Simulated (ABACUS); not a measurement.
# A series of single points on MoTe$_{2}$

System: MoTe$_{2}$ (P6₃/mmc, 6 atoms in the cell).
Method: Kohn-Sham DFT of a periodic cell, PBE, PseudoDojo NC SR 0.4.1 PBE standard, no spin polarisation (ABACUS 3.10.1).

The 7 runs differ only in the geometry, by an even scaling of the cell at fixed fractional positions. The structure derives from an entry of the Crystallography Open Database.

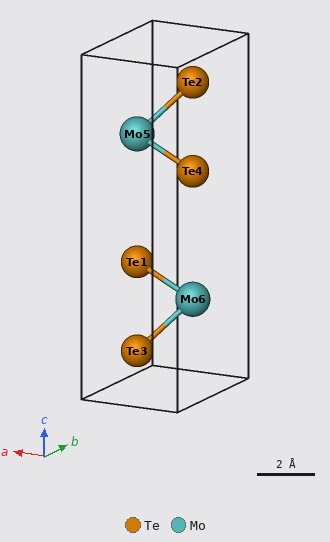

Figure 1. The structure of run 4 (ball-and-stick view of the cell of the calculation, seen at an oblique angle; atoms are numbered from 1 in the order of the input).

**Input of run 4**
```
INPUT_PARAMETERS
suffix              Te2Mo
calculation         scf
basis_type          pw
pseudo_dir          ./
symmetry            1
dft_functional      pbe
ecutwfc             83
pseudo_rcut         10
nspin               1
nbands              56
ks_solver           dav
smearing_method     fd
smearing_sigma      0.00367493
scf_thr             1e-08
scf_nmax            100
mixing_type         broyden
mixing_beta         0.7
cal_force           1
cal_stress          1
kpar                4
```

**File STRU of run 4**
```
ATOMIC_SPECIES
Te 127.6000 Te.upf
Mo 95.9500 Mo.upf

LATTICE_CONSTANT
1.8897261246

LATTICE_VECTORS
3.5182000000 0.0000000000 0.0000000000
-1.7591000000 3.0468505756 0.0000000000
0.0000000000 0.0000000000 13.9736000000

ATOMIC_POSITIONS
Direct

Te
0.0
4
0.6666666667 0.3333333333 0.3790000000 1 1 1
0.3333333333 0.6666666667 0.8790000000 1 1 1
0.6666666667 0.3333333333 0.1210000000 1 1 1
0.3333333333 0.6666666667 0.6210000000 1 1 1

Mo
0.0
2
0.6666666667 0.3333333333 0.7500000000 1 1 1
0.3333333333 0.6666666667 0.2500000000 1 1 1
```

**File KPT of run 4**
```
K_POINTS
0
Gamma
9 9 2 0 0 0
```

Command:
```bash
OMP_NUM_THREADS=1 mpirun -np 4 abacus > log
```

Run 6 differs from it as follows:
```diff
-3.5182000000 0.0000000000 0.0000000000
--1.7591000000 3.0468505756 0.0000000000
-0.0000000000 0.0000000000 13.9736000000
+3.5644974145 0.0000000000 0.0000000000
+-1.7822487073 3.0869453127 0.0000000000
+0.0000000000 0.0000000000 14.1574842452
```

**Results, with one run withheld**

```tsv
run	volume per atom (Å³)	free energy per atom, from the lowest run given (meV)	pressure (GPa)	gap on the mesh (eV)
1	23.467	73.20	11.08	0.72
2	23.966	43.13	8.22	0.74
3	24.466	21.48	5.67	0.75
4	24.965	7.35	3.38	0.77
5	25.464	0.00	1.33	0.78
6	25.963	?	?	?
7	26.463	2.88	−2.17	0.79
```

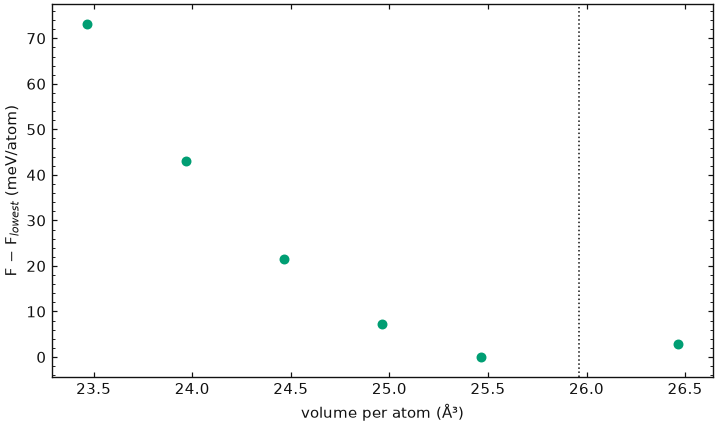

Figure 2. Free energy per atom of the runs given; the dotted line marks run 6.

Fit the runs given and predict run 6.

A cubic polynomial in V^(−2/3) (the Birch–Murnaghan form), fitted to the 6 runs given, misses them by at most 0.02 meV per atom. With x = V^(−2/3) − 0.11770 Å⁻², it reads F = 12.161 + 8458.4 x + 1.3196e+06 x² + 3.1918e+06 x³ (meV per atom). At run 6 it gives −1.29 meV per atom, and the run itself gives −1.28. The slope of the fit gives a pressure −dF/dV of −0.49 GPa there, and the run prints −0.51 GPa. The fit has its minimum at 25.825 Å³ per atom, where V d²F/dV² gives 93.1 GPa. Cell shape and fractional positions are held, so this is the stiffness under even scaling; the relaxed bulk modulus wasn't computed and can be far lower in a crystal of layers, chains or molecules like this one. The gap on the mesh goes, without turning, from 0.72 eV in run 1 to 0.79 eV in run 7; run 6 has 0.79 eV. These are gaps of this functional on this mesh, which can miss the band edges; they aren't the measured gap.

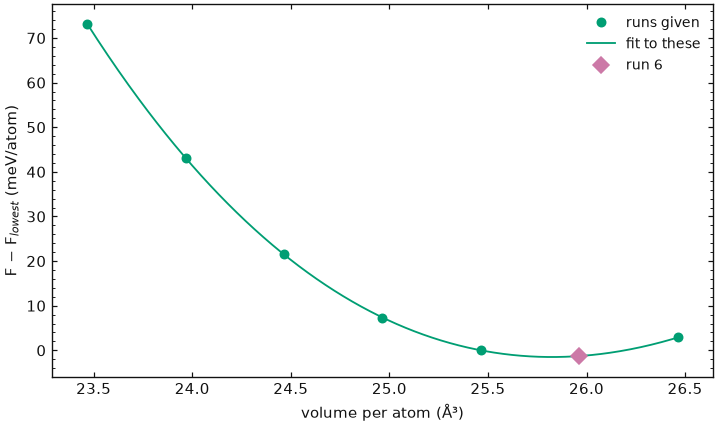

Figure 3. The fit and the withheld run.

**Some lines of the output (run 6)**
```
[...]
 E_Fermi        0.9447983178         12.8546405825
 E_Fermi        0.8661103697         11.7840361248
 E_Fermi        0.9389956323         12.7756909963
 E_Fermi        0.9177953735         12.4872466782
 E_Fermi        0.9156162159         12.4575977174
 E_Fermi        0.9164184380         12.4685125091
 E_Fermi        0.9164287798         12.4686532167
 E_Fermi        0.9164088128         12.4683815518
 E_KS(sigma->0) -1120.0903725051     -15239.6113410119
 E_Fermi        0.9164087063         12.4683801024
 final etot is -15239.611354 eV
 EFERMI = 12.468380102 eV
 TOTAL-PRESSURE: -5.141355 KBAR
 !FINAL_ETOT_IS -15239.6113544236450252 eV
```

Run times: 7 timed runs behind this (PBE equation of state; inputs of 6 atoms) needed 1.7 to 1.9 min of wall time each (median 1.8 min), on 4 MPI ranks of Intel Xeon Platinum 8375C (Ice Lake). The hosts were shared with other jobs.
